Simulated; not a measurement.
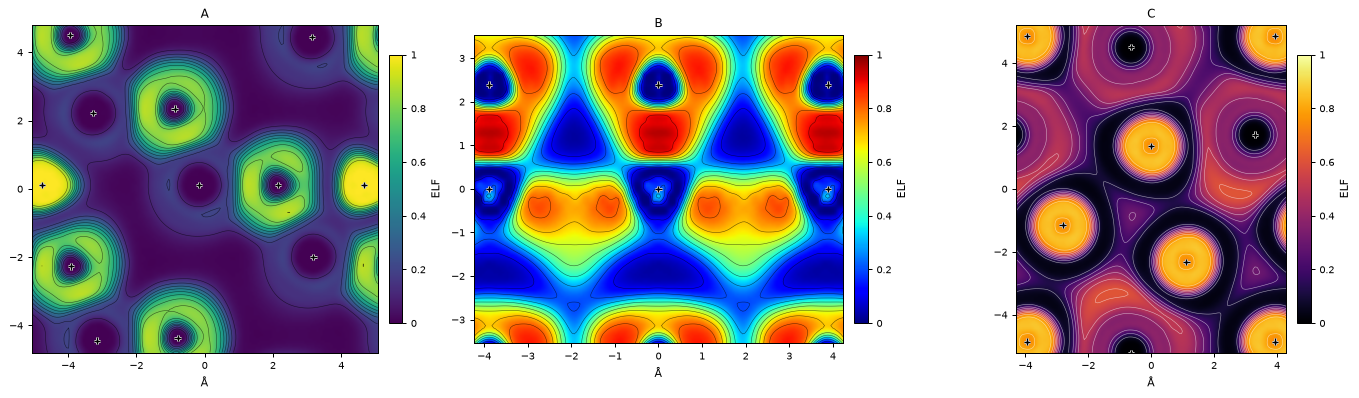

The electron localisation function of 3 systems, each on a plane through atoms (crosses mark nuclei in the plane).

Level of theory: DFT PBE, scalar-relativistic, plane waves, PAW.

System 1: AlP, the (010) plane of the conventional cell. Space group P6₃mc; a structure from a database of computed crystals, not necessarily the ambient phase.

System 2: Ca$_{2}$Pb, the (010) plane of the conventional cell. Space group Pnma; a structure from a database of computed crystals, not necessarily the ambient phase; started from the database_62 prototype, which need not be the ambient phase.

```xyz
12
Lattice="7.8756 0.0000 0.0000 0.0000 5.1845 0.0000 0.0000 0.0000 9.7048" Properties=species:S:1:pos:R:3 pbc="T T T"
Ca    6.5871    3.8884    4.1675
Ca    1.2885    1.2961    5.5373
Ca    2.6493    3.8884    0.6849
Ca    5.2263    1.2961    9.0199
Ca    7.7090    3.8884    7.8595
Ca    0.1666    1.2961    1.8453
Ca    3.7712    3.8884    6.6977
Ca    4.1044    1.2961    3.0071
Pb    2.0031    3.8884    3.8132
Pb    5.8725    1.2961    5.8916
Pb    5.9409    3.8884    1.0392
Pb    1.9347    1.2961    8.6656
```

System 3: Zn$_{16}$HS$_{16}$ (cell charge −1, with a compensating background) (cell with a defect), the (100) plane of the calculation cell. 

```
CELL_PARAMETERS angstrom
-5.44231 -5.44231 5.44231
5.44231 5.44231 5.44231
-5.44231 5.44231 -5.44231
ATOMIC_POSITIONS crystal
Zn 0.23677 0.50000 0.23677
Zn 0.48710 0.50000 0.00000
Zn 0.23677 0.73677 0.00000
Zn 0.76323 0.50000 0.76323
Zn 0.50000 0.75000 0.75000
Zn 0.25000 0.00000 0.75000
Zn 0.00000 0.50000 0.48710
Zn 0.75000 0.75000 0.50000
Zn 0.51290 0.01290 0.51290
Zn 0.25000 0.25000 0.50000
Zn 0.00000 0.73677 0.23677
Zn 0.75000 0.00000 0.25000
Zn 0.50000 0.25000 0.25000
Zn 0.00000 0.98710 0.00000
Zn 0.76323 0.26323 0.00000
Zn 0.00000 0.26323 0.76323
S 0.00000 0.23128 0.00000
S 0.24299 0.24827 0.74827
S 0.00000 0.50000 0.73128
S 0.50528 0.25701 0.50528
S 0.25173 0.50000 0.49472
S 0.00000 0.75173 0.49472
S 0.74827 0.24827 0.24299
S 0.49472 0.50000 0.25173
S 0.26872 0.76872 0.26872
S 0.00000 0.99472 0.25173
S 0.73128 0.50000 0.00000
S 0.49472 0.75173 0.00000
S 0.25173 0.99472 0.00000
S 0.74827 0.74299 0.74827
S 0.50528 0.00528 0.75701
S 0.75701 0.00528 0.50528
H 0.00000 0.50000 0.00000
```

Question: Which map belongs to which system?

Answer: Panel A is system 3, Zn$_{16}$HS$_{16}$: the plane holds Zn, S and H. Zn–S (2.30 Å): the ELF peaks at about 0.90 in the valence shell of S, 0.9 Å from its nucleus, and is about 0.60 at the midpoint. Panel B is system 1, AlP: the plane holds Al and P. Al–P (2.39 Å): the ELF peaks at about 0.95 between the atoms, as expected for a shared electron pair. Panel C is system 2, Ca$_{2}$Pb: the plane holds Ca and Pb. Ca–Pb (3.19 Å): the ELF is about 0.35 at the midpoint.

Wall-clock times: PBE relaxation (33 atoms), 72 s on 4 threads of Arm Neoverse V2; PBE cell relaxation (2 runs, 4 to 12 atoms), 10 s to 17 min each on 1 to 2 threads of Arm Neoverse V1. Launch command of the longest: `dft run input.yaml --threads 1 --pin off --max-ram 2560MiB --backend cpu --events-out ev --progress --plain --runs-dir out`. Each time covers all that its run computed. The hosts were shared, so the times are rough. The program was a development build.
